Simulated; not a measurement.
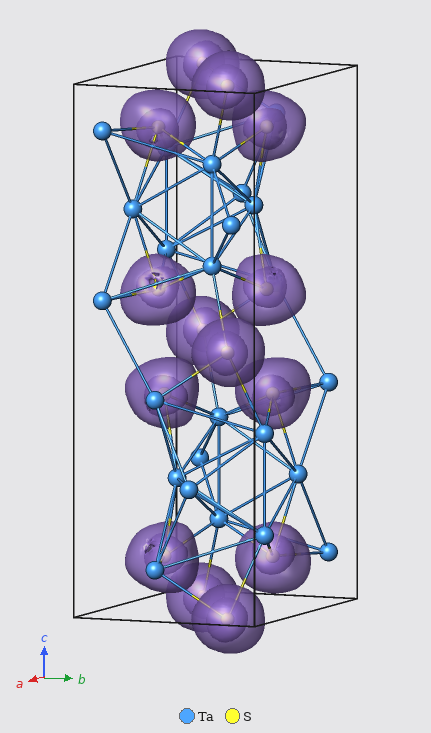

Figure 1: Ta2S. Isosurface of the ELF at 0.75 (purple), seen slightly off an axis. Only the valence region is drawn (cores and ρ < 0.01 e/Å³ removed). Sticks mark near contacts.

Space group Pbcm.

These are results of DFT PBE, scalar-relativistic, plane waves, PAW, not measurements.

In a PAW calculation such maps are meaningful between the atoms, not at the nuclei.

Input

```
crystal:
  lattice:
    - [7.379, 0.0, 0.0]
    - [0.0, 5.574, 0.0]
    - [0.0, 0.0, 15.19]
  atoms:
    - { symbol: Ta, position: [0.2843, 0.3945, 0.1542] }
    - { symbol: Ta, position: [0.7157, 0.6055, 0.6542] }
    - { symbol: Ta, position: [0.2843, 0.1055, 0.8458] }
    - { symbol: Ta, position: [0.7157, 0.8945, 0.3458] }
    - { symbol: Ta, position: [0.7157, 0.6055, 0.8458] }
    - { symbol: Ta, position: [0.2843, 0.3945, 0.3458] }
    - { symbol: Ta, position: [0.7157, 0.8945, 0.1542] }
    - { symbol: Ta, position: [0.2843, 0.1055, 0.6542] }
    - { symbol: Ta, position: [0.3526, 0.8742, 0.25] }
    - { symbol: Ta, position: [0.6474, 0.1258, 0.75] }
    - { symbol: Ta, position: [0.3526, 0.6258, 0.75] }
    - { symbol: Ta, position: [0.6474, 0.3742, 0.25] }
    - { symbol: Ta, position: [0.9907, 0.6307, 0.25] }
    - { symbol: Ta, position: [0.0093, 0.3693, 0.75] }
    - { symbol: Ta, position: [0.9907, 0.8693, 0.75] }
    - { symbol: Ta, position: [0.0093, 0.1307, 0.25] }
    - { symbol: Ta, position: [0.0966, 0.8933, 0.0901] }
    - { symbol: Ta, position: [0.9034, 0.1067, 0.5901] }
    - { symbol: Ta, position: [0.0966, 0.6067, 0.9099] }
    - { symbol: Ta, position: [0.9034, 0.3933, 0.4099] }
    - { symbol: Ta, position: [0.9034, 0.1067, 0.9099] }
    - { symbol: Ta, position: [0.0966, 0.8933, 0.4099] }
    - { symbol: Ta, position: [0.9034, 0.3933, 0.0901] }
    - { symbol: Ta, position: [0.0966, 0.6067, 0.5901] }
    - { symbol: S, position: [0.4092, 0.7724, 0.0939] }
    - { symbol: S, position: [0.5908, 0.2276, 0.5939] }
    - { symbol: S, position: [0.4092, 0.7276, 0.9061] }
    - { symbol: S, position: [0.5908, 0.2724, 0.4061] }
    - { symbol: S, position: [0.5908, 0.2276, 0.9061] }
    - { symbol: S, position: [0.4092, 0.7724, 0.4061] }
    - { symbol: S, position: [0.5908, 0.2724, 0.0939] }
    - { symbol: S, position: [0.4092, 0.7276, 0.5939] }
    - { symbol: S, position: [0.1834, 0.25, 0.0] }
    - { symbol: S, position: [0.8166, 0.75, 0.5] }
    - { symbol: S, position: [0.8166, 0.75, 0.0] }
    - { symbol: S, position: [0.1834, 0.25, 0.5] }
basis:
  ecutwfc: 420
kpoints:
  mp_grid: { grid: [6, 6, 4] }
hamiltonian:
  xc: pbe
scf:
  occupations: { method: gaussian, width: 0.1 }
output:
  forces: true
  stress: true
  eigenvalues: true
  write_density: true
  write_potential: true
  elf: true
  volumetric_format: npy
relax:
  adjacent_minimum: "off"
  f_tol: 0.005
  max_steps: 80
  cell: { stress_tol: 0.05 }
```

Command:

```sh
dft run input.yaml --threads 8 --pin off --max-ram 22528MiB --backend cpu --events-out ev --progress --plain --runs-dir out
```

Below, planes, directions and counts refer to the conventional cell (a = 7.42 Å, b = 5.62 Å, c = 15.33 Å, α = 90.00°, β = 90.00°, γ = 90.00°).

The fields are those of the run's last geometry, not of the input's.

Identify the bonds, lone pairs and shells in this picture.

At this value the surface marks out twelve regions wrapped around S (the valence shell of each), counted in one cell of 36 atoms. Any copies at cell faces, edges or corners count once. Along the contacts the grid gives the following. Ta–S (2.45 Å): the ELF peaks at about 0.80 in the valence shell of S, 0.8 Å from its nucleus, and is about 0.40 at the midpoint. Ta–Ta (2.81 Å): the ELF is about 0.25 at the midpoint; no localised pair shows between them.

Cost: a run of the PBE cell relaxation behind this (36 atoms in its input) took 22 min on 8 threads of Arm Neoverse N1, with a peak memory of 8.3 GiB. The host was shared, and the program was a development build.
